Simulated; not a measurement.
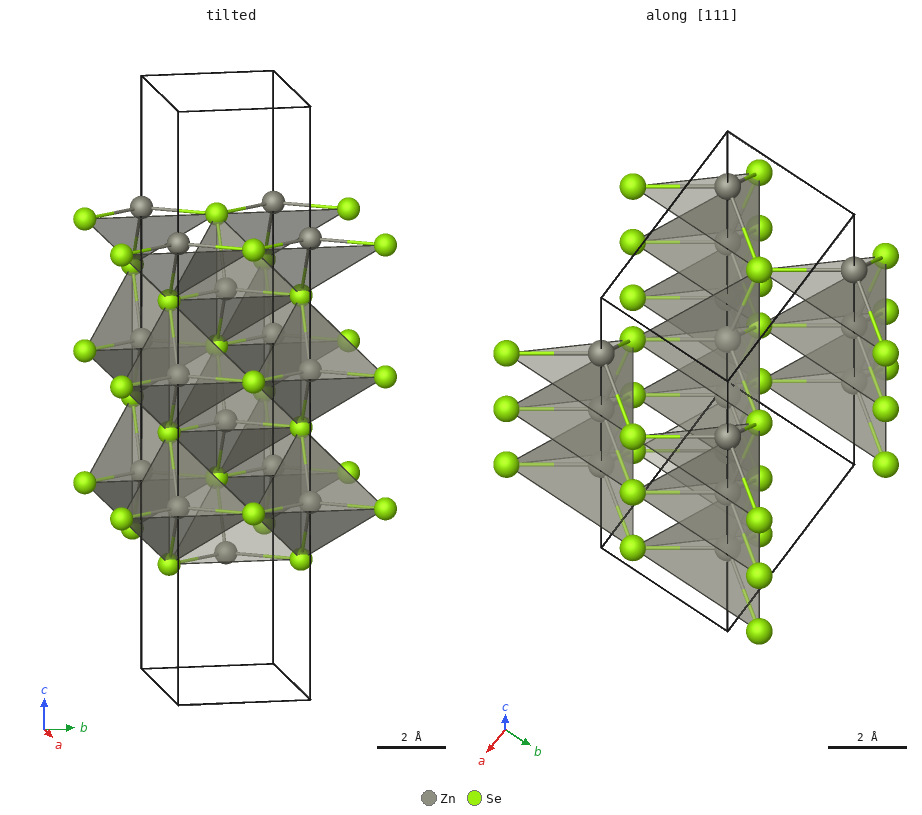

We look at a polyhedral model of the crystal slightly off an axis and along [111]. Atoms at the boundary of the simulation cell (the box) are drawn once for each face, edge or corner they touch. A few atoms beyond the faces are included. Cell: a = 5.668 Å, b = 4.008 Å, c = 18.023 Å, α = 90.00°, β = 90.00°, γ = 90.00°.

Characterise what is shown.

The structure is one of ZnSe. The cell has 12 atoms, namely 6 Zn, 6 Se. Zn takes three kinds of site: two a cell with three Se in a trigonal pyramidal arrangement at about 2.5 Å; two a cell with four Se in a tetrahedral arrangement at about 2.5 Å; two a cell with four Se in a tetrahedral arrangement at about 2.5 Å. Se takes three kinds of site: two a cell with four Zn in a tetrahedral arrangement at about 2.5 Å; two a cell with four Zn in a tetrahedral arrangement at about 2.5 Å; two a cell with three Zn in a trigonal pyramidal arrangement at about 2.5 Å. The contacts within bonding distance build ZnSe layers parallel to (001).

Origin of the cell: a structure as deposited in the Crystallography Open Database. The crystal was then opened or pressed together across a cut. A calculation with the program used it as input.

At this level of theory the run's own cell isn't at rest (forces up to 1.6 eV/Å), so its distances can differ from those at equilibrium, the more so the softer the solid.

The r2SCAN single point behind this (12 atoms in its input) needed 40 s of wall time on 2 threads of AMD EPYC 9R45 (Zen 5), with a peak memory of 1.9 GiB. Command: `dft run input.yaml --threads 2 --pin off --max-ram 5120MiB --backend cpu --events-out ev --progress --plain --runs-dir out`. The host was shared with other jobs. The program was a development build.
